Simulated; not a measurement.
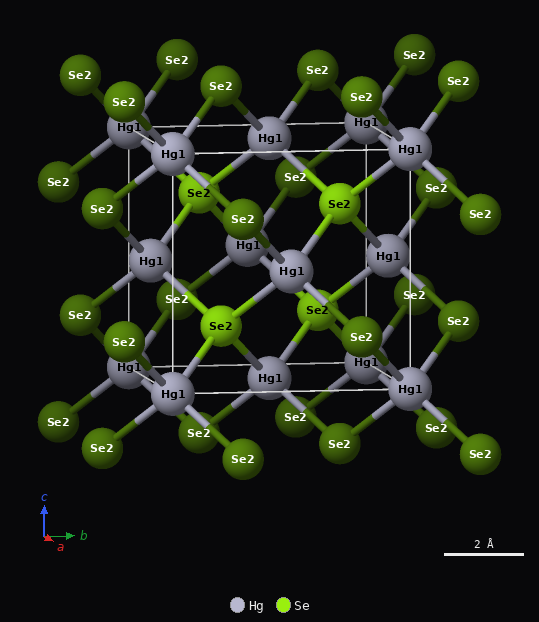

**Figure 1.** The structure as given in the input (ball-and-stick view of the cell 4 times as large as that of the calculation, set on its symmetry axes, seen slightly off an axis; neighbours outside the cell are drawn fainter; atoms are numbered from 1 in the order of the input). Near neighbours in the crystal (not all of them lie inside the picture): Hg has 4 Se at 2.68 Å; Se has 4 Hg at 2.68 Å.

## HgSe: one change and its effect

System: HgSe (F-43m, 2 atoms in the cell).
Method of run 1: DFT, r2SCAN, plane waves, PAW, no spin polarisation.

The structure derives from an entry of the Crystallography Open Database. The geometry comes from this level: r2SCAN. Text and figures count atoms from 1; the logs count them from 0 in places.

### Input, run 1
```yaml
crystal:
  lattice:
    - [0.0, 3.0926746129, 3.0926746129]
    - [3.0926746129, 0.0, 3.0926746129]
    - [3.0926746129, 3.0926746129, 0.0]
  atoms:
    - { symbol: Hg, position: [0.0, 0.0, 0.0] }
    - { symbol: Se, position: [0.25, 0.25, 0.25] }
kpoints:
  mp_grid: { grid: [8, 8, 8] }
  band_path:
    path:
      - [0.0, 0.0, 0.0]
      - [-0.5, -0.5, 0.0]
      - [-0.375, -0.375, 0.25]
      - [-0.375, 0.0, 0.375]
      - [0.0, 0.0, 0.5]
      - [-0.5, -0.25, 0.25]
    npoints: 1
hamiltonian:
  xc: r2scan
scf:
  occupations: { method: fermi_dirac, width: 0.02 }
  n_extra_bands: 4
output:
  forces: true
  stress: true
  eigenvalues: true
```

Command:
```bash
dft run input.yaml --threads 2 --pin off --max-ram 2211MiB --backend cpu --events-out ev --progress --plain --runs-dir out
```

Hardware: 2 threads of Intel Xeon (Granite Rapids), 192 GiB of memory available, shared host.

### Output, shortened to warnings, some set-up lines, iterations and results (run 1)
```
Basis set: ecut = 500 eV, 1459 PW (Γ), exchange–correlation on 128×128×128 points (64 copies of the dense FFT grid, shifted against one another)
Symmetry: 24 space group operations
k-points: 29 of 512 (time reversal used)
Initial density: superposition of atomic densities (neutral atoms: chi_scale 0, normalization atom), corrected by the library's trained network
[...]
SCF iter   1: F=—  HF=-19306.455624 eV  |F-HF|=—  |Δ(HF+E_count)|=         —  Δρ=6.44e-3  dr2=1.50e-2  dr2_τ=2.13e-2  ethr=1.77e-3  ⟨swp⟩=6.1  Hψ=2828  notcnv=0
SCF iter   2: F=—  HF=-19306.458113 eV  |F-HF|=—  |Δ(HF+E_count)|=   2.49e-3  Δρ=2.82e-3  dr2=1.70e-3  dr2_τ=9.51e-4  ethr=4.16e-5  ⟨swp⟩=2.7  Hψ=1364  notcnv=0
SCF iter   3: F=—  HF=-19306.458330 eV  |F-HF|=—  |Δ(HF+E_count)|=   2.18e-4  Δρ=1.33e-3  dr2=3.52e-4  dr2_τ=5.80e-5  ethr=4.72e-6  ⟨swp⟩=2.0  Hψ=986  notcnv=0
SCF iter   4: F=—  HF=-19306.458425 eV  |F-HF|=—  |Δ(HF+E_count)|=   9.47e-5  Δρ=2.10e-4  dr2=2.71e-5  dr2_τ=3.39e-6  ethr=9.77e-7  ⟨swp⟩=2.9  Hψ=1118  notcnv=0
SCF iter   5: F=—  HF=-19306.458416 eV  |F-HF|=—  |Δ(HF+E_count)|=   8.94e-6  Δρ=3.52e-5  dr2=2.55e-7  dr2_τ=3.04e-8  ethr=7.54e-8  ⟨swp⟩=2.0  Hψ=1045  notcnv=0
SCF iter   6: F=-19306.458417 eV  HF=-19306.458417 eV  |F-HF|=4.52e-9  |Δ(HF+E_count)|=   3.50e-7  Δρ=9.50e-6  dr2=2.57e-8  dr2_τ=4.62e-9  ethr=2.78e-10  ⟨swp⟩=5.8  Hψ=2843  …
SCF 1 converged in 6 iterations: F = -19306.458417 eV  dr2 = 2.57e-8
NSCF: frozen V_eff on 6 k-points
SCF converged after 6 iterations
Free energy (F): -19306.458417 eV
Harris-Foulkes:  -19306.458417 eV  (|F-HF|=4.52e-9)
Internal energy: -19306.458264 eV  (E = F + TS)
E sigma→0 (E₀):  -19306.458340 eV
Entropy (-TS):   -0.000153 eV (-0.076 meV/atom)
Fermi energy:    7.764461 eV
--- Per-component energies (eV) ---
  E_band       = -929.542972
  E_kinetic    = 720.710641
  E_local      = -5901.785734  (includes V_loc(G=0)·N_el)
  E_nonlocal   = -519.913872
  E_hartree    = 2696.832858
  E_xc         = -305.237449
  E_vxc        = -393.961599  (∫ρ·V_xc dr)
  E_paw        = -11896.770233  (= ΣΔE_a)
  E_vpaw       = -253.508322  (= ΣTr[D̂ρ^β])
  E_aug_tail   = 0.000163  (compensation charges beyond the density's cutoff)
  E_vtau       = 25.259339  (kinetic-family band-sum trace: ∫τ·v_τ [+ j·A + Jᵃ·Aᵃ] dr)
  E_ewald      = -4098.380941
  E_core_change = -1.913698  (= ΣΔE_core)
  E_smearing   = -0.000153  (= −TS)
  E_closure    = 0.000000  (closes the sum)
  Σ components = -19306.458417   (vs F -19306.458417, Δ=0.00e0)
--- Forces (eV/Å), atoms counted from 1 ---
  atom   1  Hg     0.00000000    -0.00000000     0.00000000
  atom   2  Se    -0.00000000     0.00000000     0.00000000
  max |Σ_I F_I| component: 5.55e-17 eV/Å
--- Stress (GPa, compression-positive) ---
       -0.043249      -0.000000       0.000000
        0.000000      -0.043249       0.000000
       -0.000000       0.000000      -0.043249
  P = ⅓ Tr σ = -0.0432 GPa (-0.432 kbar)
```

Run 2 used a changed input.

### The two runs side by side

```csv
quantity,run 1,run 2
outcome,converged,converged
free energy per atom (eV),−9653.2292,−9453.0120
gap on the mesh (eV),0.00,0.00
pressure (GPa),−0.04,−2.98
largest force (eV/Å),0.000,0.000
SCF iterations,6,6
irreducible k-points,29,29
plane waves at Γ,1459,1139
wall time (shared host),2.6 s,1.2 s
```

Which change of the input explains these differences?

The change (lines with − go, lines with + come):
```diff
-  xc: r2scan
+  xc: lda
```

The total energies belong to different methods, so their difference says nothing on which is more stable or more accurate. The pressure goes from −0.04 to −2.98 GPa. The functional changes from r2SCAN to LDA. The number of SCF iterations is the same. The default cutoff goes from 500 to 420 eV with the change. The plane waves at Γ go from 1459 to 1139.

### Output, shortened to warnings, some set-up lines, iterations and results (run 2)
```
Basis set: ecut = 420 eV, 1139 PW (Γ)
Symmetry: 24 space group operations
k-points: 29 of 512 (time reversal used)
Initial density: superposition of atomic densities (neutral atoms: chi_scale 0, normalization atom), corrected by the library's trained network
[...]
SCF iter   1: F=—  HF=-18906.027137 eV  |F-HF|=—  |Δ(HF+E_count)|=         —  Δρ=4.90e-3  dr2=1.33e-2  ethr=1.77e-3  ⟨swp⟩=6.0  Hψ=2779  notcnv=0
SCF iter   2: F=—  HF=-18906.024111 eV  |F-HF|=—  |Δ(HF+E_count)|=   3.03e-3  Δρ=2.24e-3  dr2=1.19e-3  ethr=3.70e-5  ⟨swp⟩=2.2  Hψ=1272  notcnv=0
SCF iter   3: F=—  HF=-18906.023955 eV  |F-HF|=—  |Δ(HF+E_count)|=   1.56e-4  Δρ=8.79e-4  dr2=2.28e-4  ethr=3.31e-6  ⟨swp⟩=2.3  Hψ=1009  notcnv=0
SCF iter   4: F=—  HF=-18906.023941 eV  |F-HF|=—  |Δ(HF+E_count)|=   1.42e-5  Δρ=2.24e-4  dr2=3.69e-5  ethr=6.32e-7  ⟨swp⟩=2.9  Hψ=1125  notcnv=0
SCF iter   5: F=—  HF=-18906.023931 eV  |F-HF|=—  |Δ(HF+E_count)|=   9.55e-6  Δρ=2.47e-5  dr2=2.64e-7  ethr=1.03e-7  ⟨swp⟩=2.0  Hψ=871  notcnv=0
SCF iter   6: F=-18906.023931 eV  HF=-18906.023931 eV  |F-HF|=4.94e-9  |Δ(HF+E_count)|=   1.21e-8  Δρ=7.40e-6  dr2=1.79e-8  ethr=2.78e-10  ⟨swp⟩=5.0  Hψ=2780  notcnv=0
SCF 1 converged in 6 iterations: F = -18906.023931 eV  dr2 = 1.79e-8
NSCF: frozen V_eff on 6 k-points
SCF converged after 6 iterations
Free energy (F): -18906.023931 eV
Harris-Foulkes:  -18906.023931 eV  (|F-HF|=4.94e-9)
Internal energy: -18906.023778 eV  (E = F + TS)
E sigma→0 (E₀):  -18906.023855 eV
Entropy (-TS):   -0.000153 eV (-0.076 meV/atom)
Fermi energy:    7.722502 eV
--- Per-component energies (eV) ---
  E_band       = -908.286224
  E_kinetic    = 721.248096
  E_local      = -5911.787357  (includes V_loc(G=0)·N_el)
  E_nonlocal   = -507.726421
  E_hartree    = 2691.378970
  E_xc         = -321.250367
  E_vxc        = -358.822962  (∫ρ·V_xc dr)
  E_paw        = -11482.299449  (= ΣΔE_a)
  E_vpaw       = -233.959224  (= ΣTr[D̂ρ^β])
  E_aug_tail   = 0.000235  (compensation charges beyond the density's cutoff)
  E_ewald      = -4098.380941
  E_core_change = 2.793455  (= ΣΔE_core)
  E_smearing   = -0.000153  (= −TS)
  E_closure    = -0.000000  (closes the sum)
  Σ components = -18906.023931   (vs F -18906.023931, Δ=0.00e0)
--- Forces (eV/Å), atoms counted from 1 ---
  atom   1  Hg     0.00000000     0.00000000     0.00000000
  atom   2  Se    -0.00000000     0.00000000    -0.00000000
  max |Σ_I F_I| component: 3.70e-17 eV/Å
--- Stress (GPa, compression-positive) ---
       -2.977039      -0.000000      -0.000000
        0.000000      -2.977039       0.000000
       -0.000000       0.000000      -2.977039
  P = ⅓ Tr σ = -2.9770 GPa (-29.770 kbar)
```

For both runs: Spin–orbit coupling is left out, which matters for Hg.
